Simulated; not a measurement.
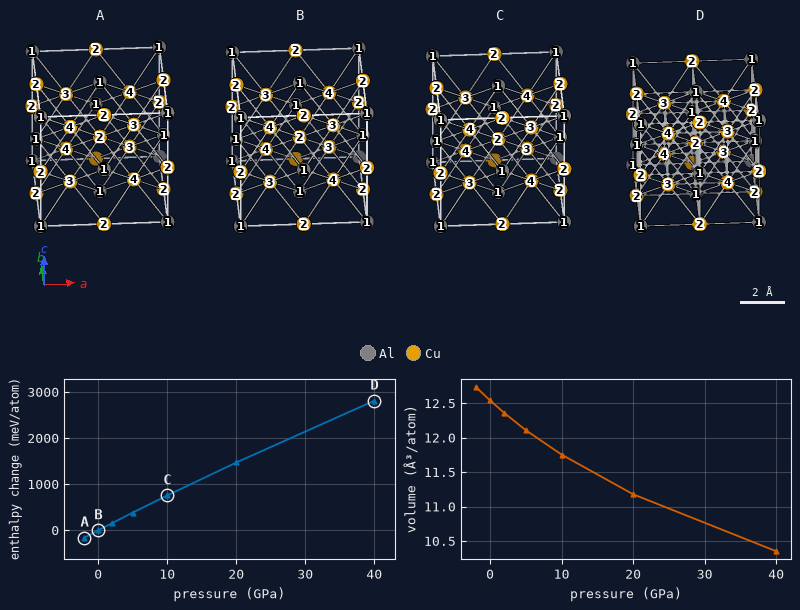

Members of a series of calculations on solid AlCu₃ (set up in Fm-3m), marked on the first curve. The picture is a ball-and-stick view of the conventional cell (4 times the calculation's cell), seen from a free direction. Lengths and directions refer to the drawn axes.

The calculation used DFT PBE, scalar-relativistic, plane waves, PAW. Settings: plane-wave cutoff 420 eV; occupations gaussian; smearing width 0.1 eV; no spin polarisation. The k-mesh is chosen for each cell (12×12×12, 14×14×14).

Q: Describe the series.

A: The structure is relaxed at several pressures. A (pressure −2.0 GPa): enthalpy change −158 meV/atom, volume 12.74 Å³ per atom. B (pressure 0.0 GPa): enthalpy change 0.0 meV/atom, volume 12.54 Å³ per atom. C (pressure 10.0 GPa): enthalpy change 757 meV/atom, volume 11.75 Å³ per atom. D (pressure 40.0 GPa): enthalpy change 2814 meV/atom, volume 10.35 Å³ per atom. The rest compares A with D. Cell: a = b = c 5.885 → 5.492 Å (−6.7 %). Volume −18.7 %. Among the bonded contacts that change: Al–Cu 2.942 → 2.746 Å, Cu–Cu 2.942 → 2.746 Å, Al–Cu 2.548 → 2.378 Å.

Time and hardware: 7 of the runs behind this (inputs of 4 atoms) needed 19 to 33 s of wall time each (median 26 s), on one thread of Arm Neoverse V2 or Intel Xeon 6975P-C (Granite Rapids). Of these: PBE cell relaxation, 19 s. The hosts were shared with other jobs. The program was a development build.
